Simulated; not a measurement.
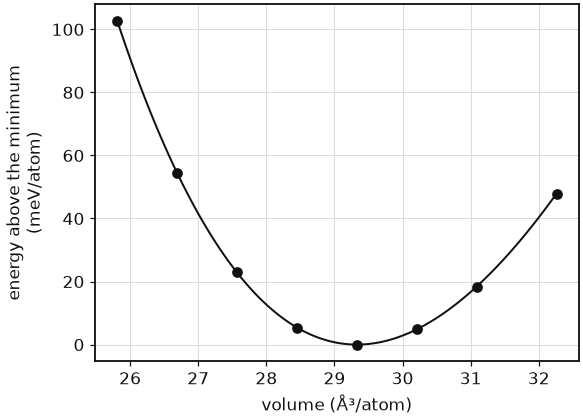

The plot gives the computed energy above the minimum against volume for YTe, space group Fm-3m (No. 225).

Starting cell:
```xyz
2
Lattice="0.0000 3.0839 3.0839 3.0839 0.0000 3.0839 3.0839 3.0839 0.0000" Properties=species:S:1:pos:R:3 pbc="T T T"
Y     3.0839    3.0839    3.0839
Te    0.0000    0.0000    0.0000
```

Method: third-order Birch-Murnaghan fit to density functional energies at scaled volumes of the given relaxed cell, shape and atoms relaxed at each volume (as far as symmetry leaves them free); energies count from the fitted minimum; plane waves with PAW datasets, Γ-centred k mesh. Level: PBE, no spin polarisation.

wave cutoff 420 eV; k mesh 12×12×12; occupations Gaussian; smearing width 0.1 eV.

From this curve and the settings, what does the calculation give for the pressure at the same points?

The pressure falls from 10.48 GPa at volume 25.810 Å³/atom to −4.79 GPa at 32.263 Å³/atom, and changes sign near 29.3 Å³/atom.

```json
{"volume (Å³/atom)": "25.810", "pressure (GPa)": "10.48"}
{"volume (Å³/atom)": "26.690", "pressure (GPa)": "7.20"}
{"volume (Å³/atom)": "27.570", "pressure (GPa)": "4.41"}
{"volume (Å³/atom)": "28.450", "pressure (GPa)": "2.03"}
{"volume (Å³/atom)": "29.330", "pressure (GPa)": "0.01"}
{"volume (Å³/atom)": "30.210", "pressure (GPa)": "-1.71"}
{"volume (Å³/atom)": "31.090", "pressure (GPa)": "-3.17"}
{"volume (Å³/atom)": "32.263", "pressure (GPa)": "-4.79"}
```

Wall time of the runs with 2 atoms in the input, where recorded: PBE single point (7 runs), 2.5 to 4.7 s each; PBE cell relaxation, 16 s. They ran on one thread of Arm Neoverse V2. Launch command: `dft run input.yaml --threads 1 --pin off --max-ram 2560MiB --backend cpu --events-out ev --progress --plain --runs-dir out`. This isn't a like-for-like benchmark. The hosts were shared with other jobs. The program was a development build.
